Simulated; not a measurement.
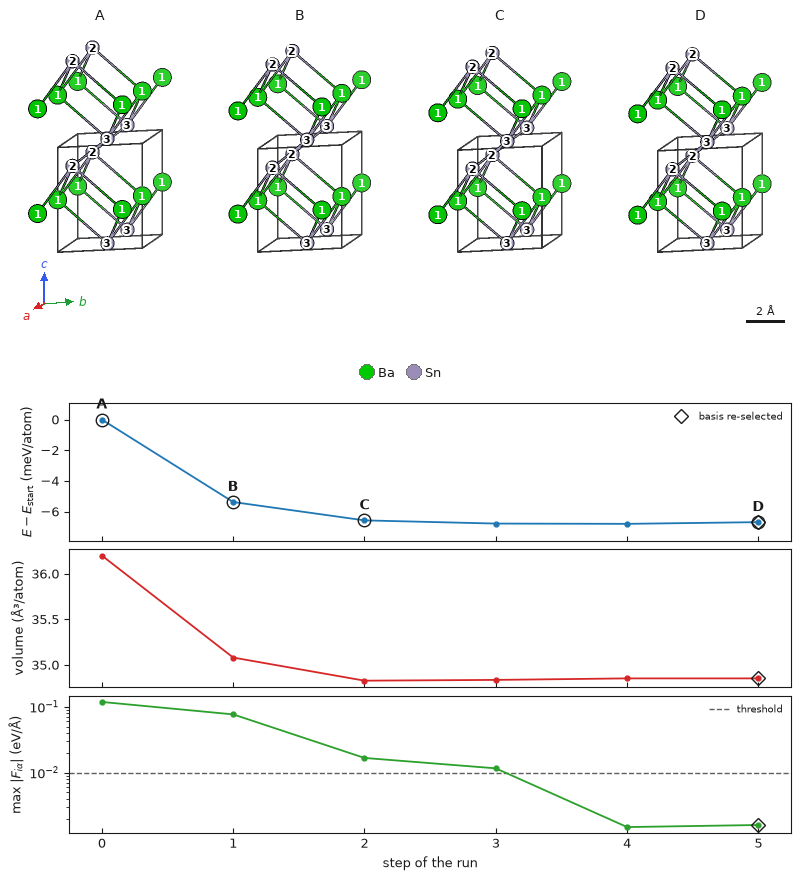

Frames of a relaxation of a crystal of BaSn2 (set up in P-3m1), marked on the history of the run. The picture is a ball-and-stick view of the cell of the calculation, repeated 2 × 1 × 2 with one cell outlined, seen slightly off an axis.

Computed with DFT PBE+D3(BJ), scalar-relativistic, plane waves, PAW. (plane-wave cutoff 420 eV; k-point mesh 9 × 9 × 6; occupations gaussian; smearing width 0.01 eV; no spin polarisation; cell and atoms relaxed; force threshold 0.01 eV/Å; at most 80 steps)

Q: What happens along the run?

A: The largest moves relative to the cell, 0.022 Å, are those of Sn2 and Sn3. Sn2 goes along −c. Ba stays in place. Cell: a = b 4.714 → 4.702 Å (−0.3 %), c 5.644 → 5.462 Å (−3.2 %). Volume −3.7 %. Near-neighbour distances that change, for instance: Ba1–Sn2 3.530 → 3.465 Å. The space group stays P-3m1 (No. 164). Over 4 accepted moves (5 points after the start) the energy falls by 6.7 meV per atom. Largest force component: 0.12 eV/Å at the start, 0.0016 eV/Å at the end. Pressure: −1.07 GPa at the start and 0.00 GPa at the end. At 1 point the geometry stayed and the basis and grid were re-selected for the new cell (energy shift of 0.1 meV per atom at most each time). From step 0 to 1: Sn atoms move most (0.03 Å), volume −3.1 %, energy −5.4 meV per atom. From step 1 to 2: volume −0.7 %, energy −1.2 meV per atom. From step 2 to 5: energy −0.1 meV per atom.

| step | E − E(0), meV/atom | largest force component, eV/Å | pressure, GPa | volume, Å³/atom | note |
| --- | --- | --- | --- | --- | --- |
| 0 | 0.00 | 0.1186 | -1.07 | 36.200 |  |
| 1 | -5.38 | 0.0767 | -0.12 | 35.081 |  |
| 2 | -6.57 | 0.0167 | 0.10 | 34.827 |  |
| 3 | -6.78 | 0.0116 | 0.04 | 34.836 |  |
| 4 | -6.80 | 0.0015 | 0.00 | 34.852 |  |
| 5 | -6.69 | 0.0016 | 0.00 | 34.852 | same geometry, new basis |

Cost: the PBE+D3(BJ) cell relaxation behind this (3 atoms in its input) took 53 s of wall time on one thread of Arm Neoverse V2, with a peak memory of 0.44 GiB. The command was `dft run input.yaml --threads 1 --pin off --max-ram 2048MiB --backend cpu --events-out ev --progress --plain --runs-dir out`. The host was shared, so the time is rough. The program was a development build.
